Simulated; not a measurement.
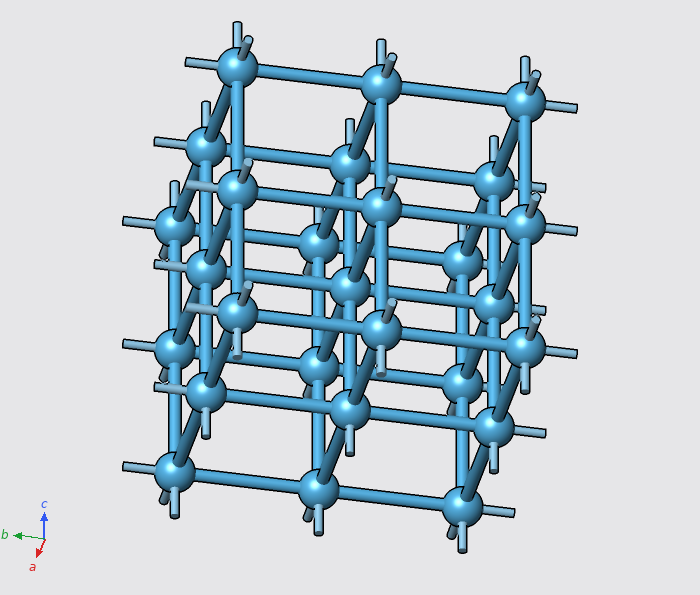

A cut-out of a periodic net derived from a crystal structure. Nodes are coloured by topological kind. Short stubs are edges that leave the cut-out.

> Classify the net: periodicity, connectivity, name.

A uninodal 6-connected, three-periodic net. It is the pcu net, known from NaCl, ReO3 and the B-X framework of perovskite.

> Give point symbol and coordination sequence.

4^12.6^3, sequence 6, 18, 38, 66, 102, 146.

Where the net comes from. The compound is CaS (space group Fm-3m, No. 225), taken as a calculation's input that goes back to an entry of the Crystallography Open Database (an earlier step may have relaxed or displaced it). Bonds are taken as Ca–S below 3.2 Å. The graph is simplified in the usual way: terminal and isolated atoms are pruned, two-connected atoms become edges. Ca and S are 6-connected nodes.

The PBEsol single point behind this (4 atoms in its input) needed 2.5 s of wall time on 2 threads of Arm Neoverse V1, with a peak memory of 0.35 GiB. The host was shared with other jobs. The program was a development build.
